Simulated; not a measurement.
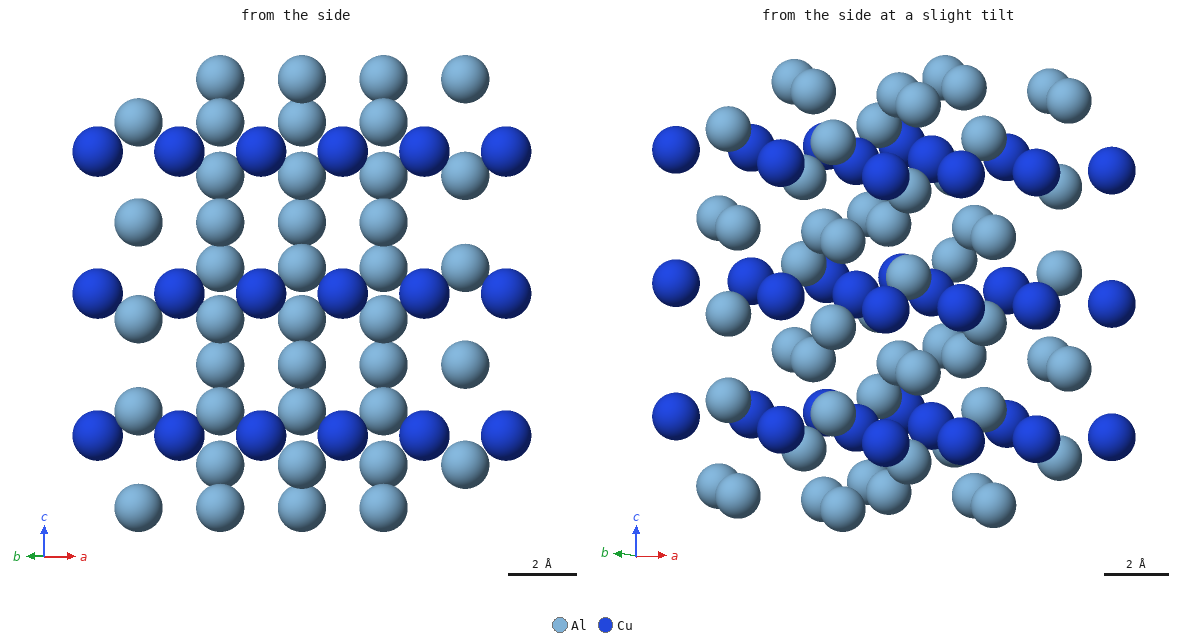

A spheres-only picture of a periodic slab, seen from the side and from the side at a slight tilt. The surface normal points up in side views; the vacuum is left out. 2×2 cells are drawn in the plane, with atoms at the edges repeated.

The cell holds 14 Al, 6 Cu. The slab was cut from bulk Al2Cu (I4/mcm).

### Which species face the vacuum on either side?

The top face ends in Al, the bottom face in Al. The two faces are alike.

### How thick is it?

About 13 Å from the lowest to the highest atom.

### How are the atomic planes stacked?

13 planes: Al / Al / Cu / Al / Al / Al / Cu / Al / Al / Al / Cu / Al / Al.

### What facet is shown?

(1 1 0).

The initial geometry was a structure based on an entry of the Crystallography Open Database, from which, or from its relaxed cell, a slab was cut. The atoms were relaxed in a fixed cell with DFT PBEsol, scalar-relativistic, plane waves, PAW.

Timing: the PBEsol relaxation behind this (20 atoms in its input) needed 5.2 min on 2 threads of Intel Xeon Platinum 8259CL (Skylake/Cascade Lake), with a peak memory of 1.6 GiB. The host was shared, so the time is rough. The program was a development build.
